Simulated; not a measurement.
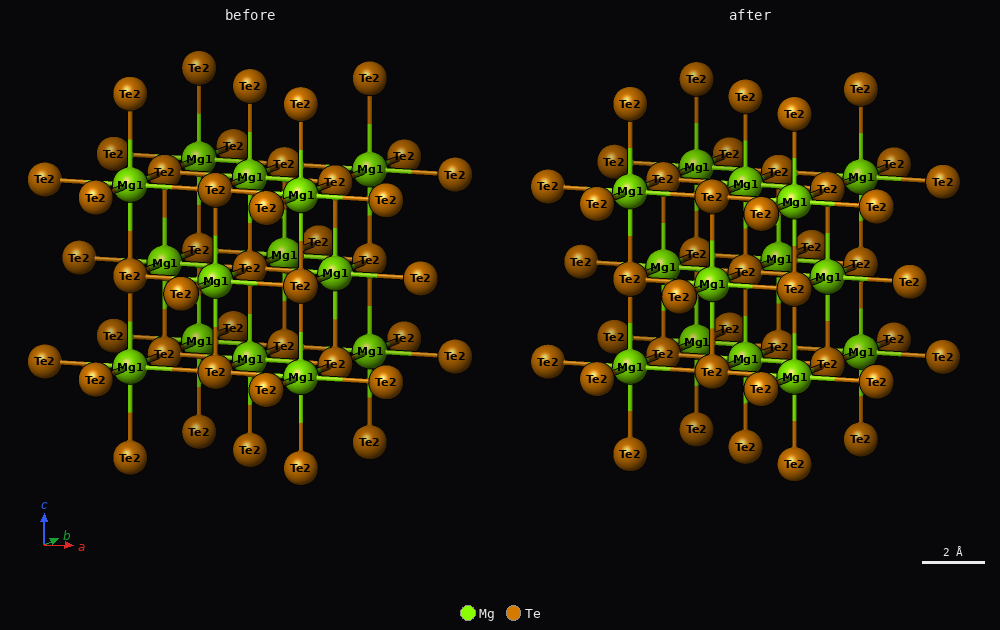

Left: a symmetric starting cell of MgTe. Right: the same structure after one change, at the same scale. The picture is a ball-and-stick view of the conventional cell (4 times the calculation's cell), seen slightly off an axis. Lengths and directions refer to the drawn axes.

Method: DFT r2SCAN, scalar-relativistic, plane waves, PAW. (plane-wave cutoff 500 eV; k-point mesh 10 × 10 × 10; occupations gaussian; smearing width 0.05 eV; no spin polarisation)

Q: What was changed?

A: All lengths are scaled by −3.7 % (volume −10.8 %), the atoms keeping their fractional coordinates. No relaxation follows. The starting cell wasn't computed here and needn't be at equilibrium, so pressure and forces aren't due to the change alone.

Q: And its effect?

A: The pressure is 7.4 GPa (not all of it need come from the change, since the unchanged cell can be under pressure at this level too). All forces vanish by symmetry. Among the bonded contacts that change: Mg–Te 2.972 → 2.861 Å. The space group stays Fm-3m (No. 225).

The r2SCAN single point behind this (2 atoms in its input) took 8.7 s on one thread (processor not recorded). Command: `dft run input.yaml --threads 1 --pin off --max-ram 1331MiB --backend cpu --events-out ev --progress --plain --runs-dir out`. The program was a development build.
